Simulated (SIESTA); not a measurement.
# Pb: 7 runs along one coordinate

System: Pb (1 atom in the cell).
Method: Kohn-Sham DFT of a periodic cell, PBE, PseudoDojo 0.4 standard, converted to PSML, no spin polarisation (SIESTA 5.4.2).

The 7 runs differ only in the geometry, by an even scaling of the cell at fixed fractional positions. The structure derives from a Materials Project entry.

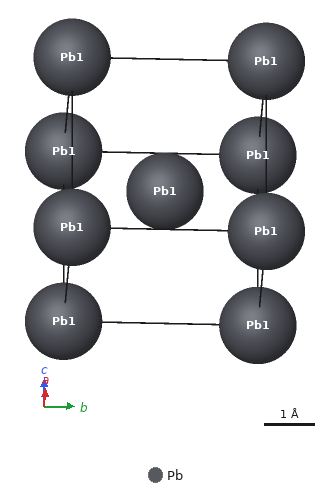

Figure 1. The structure of run 4 (spheres-only view of the cell 2 times as large as that of the calculation, set on its symmetry axes, seen at an oblique angle; atoms are numbered from 1 in the order of the input).

### Input of run 4
```
SystemName                      Pb
SystemLabel                     Pb
NumberOfSpecies                 1
NumberOfAtoms                   1
%block ChemicalSpeciesLabel
  1  82 Pb
%endblock ChemicalSpeciesLabel

LatticeConstant                 1.0 Ang
%block LatticeVectors
    -1.9796595667     1.9796595667     1.9796595667
     1.9796595667    -1.9796595667     1.9796595667
     1.9796595667     1.9796595667    -1.9796595667
%endblock LatticeVectors
AtomicCoordinatesFormat         Ang
%block AtomicCoordinatesAndAtomicSpecies
     0.0000000000     0.0000000000     0.0000000000  1
%endblock AtomicCoordinatesAndAtomicSpecies

%block kgrid.MonkhorstPack
    9   0   0  0.0
    0   9   0  0.0
    0   0   9  0.0
%endblock kgrid.MonkhorstPack
XC.Functional                   GGA
XC.Authors                      PBE
PAO.BasisSize                   DZP
PAO.EnergyShift                 0.002 Ry
Mesh.Cutoff                     500 Ry
OccupationFunction              FD
ElectronicTemperature           0.05 eV
MaxSCFIterations                120
SCF.MustConverge                false
SCF.Mixer.Method                Pulay
SCF.Mixer.Weight                0.25
SCF.Mixer.History               8
SCF.DM.Tolerance                5.0e-05
SCF.H.Tolerance                 1.0e-03 eV
WriteForces                     true
Charge.Mulliken                 end
Charge.Hirshfeld                end
Charge.Voronoi                  end
SaveRho                         true
SaveElectrostaticPotential      true
```

Command:
```bash
siesta Pb.fdf > Pb.out 2>&1
```

Lattice vectors (Å) and fractional positions of run 4:
```
  -1.979660    1.979660    1.979660
   1.979660   -1.979660    1.979660
   1.979660    1.979660   -1.979660
Pb  0.000000  0.000000  0.000000
```

Run 5 has the same physical settings and fractional positions; its lattice vectors (Å) are:
```
  -1.992770    1.992770    1.992770
   1.992770   -1.992770    1.992770
   1.992770    1.992770   -1.992770
```

### Results, with one run withheld

| run | volume per atom (Å³) | free energy per atom, from the lowest run given (meV) | pressure (GPa) |
| --- | --- | --- | --- |
| 1 | 29.172 | 40.48 | 4.87 |
| 2 | 29.792 | 24.16 | 3.55 |
| 3 | 30.413 | 12.76 | 2.43 |
| 4 | 31.034 | 5.01 | 1.57 |
| 5 | 31.654 | ? | ? |
| 6 | 32.275 | 0.00 | −0.06 |
| 7 | 32.896 | 1.38 | −0.67 |

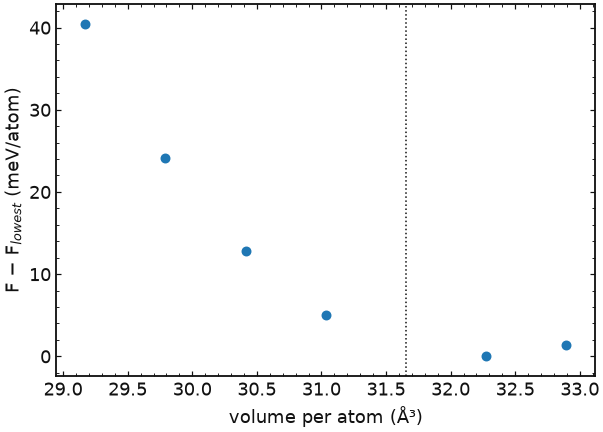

Figure 2. Free energy per atom of the runs given; the dotted line marks run 5.

What should run 5 give?

A cubic polynomial in V^(−2/3) (the Birch–Murnaghan form), fitted to the 6 runs given, misses them by at most 0.12 meV per atom. With x = V^(−2/3) − 0.10159 Å⁻², it reads F = 6.5972 + 4819.2 x + 9.1024e+05 x² + 1.3359e+07 x³ (meV per atom). At run 5 it gives 1.05 meV per atom, and the run itself gives 0.89. The slope of the fit gives a pressure −dF/dV of 0.65 GPa there, and the run prints 0.59 GPa. The two needn't agree exactly: the fit is approximate, and the printed stress carries an error of its own. The fit has its minimum at 32.217 Å³ per atom, where V d²F/dV² gives 34.4 GPa: the bulk modulus at this level, since symmetry fixes the shape and the positions.

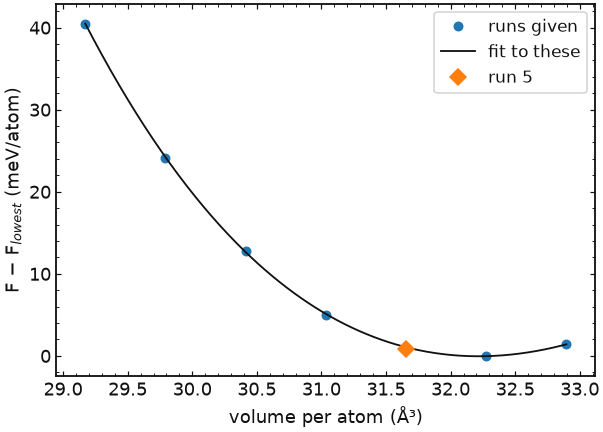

Figure 3. The fit and the withheld run.

### Some lines of the output (run 5)
```
[...]
outcell: Cell volume (Ang**3)        :     31.6542
stepf: Fermi-Dirac step function
siesta: Etot    =     -1914.863794
siesta: FreeEng =     -1914.869735
        iscf     Eharris(eV)        E_KS(eV)     FreeEng(eV)     dDmax    Ef(eV) dHmax(eV)
siesta: E_KS(eV) =            -1914.8919
siesta: E_KS - E_eggbox =     -1914.8919
siesta: Etot    =     -1914.891888
siesta: FreeEng =     -1914.899079
siesta:         Fermi =      -4.223756
siesta: Cell volume =         31.654226 Ang**3
    Orbital volume contribution        =           1.776917 eV
```

Notes: Points of doubt noted for this run: mulliken charges mean little with such far-reaching orbitals. Spin–orbit coupling is left out, which matters for Pb. With a small basis of atomic orbitals these values can differ much from converged plane-wave results.

Time and hardware: 7 timed runs behind this (PBE single point) took 19 to 32 s of wall time each (median 21 s), on one thread of Intel Xeon Platinum 8488C (Sapphire Rapids). The hosts were shared with other jobs.
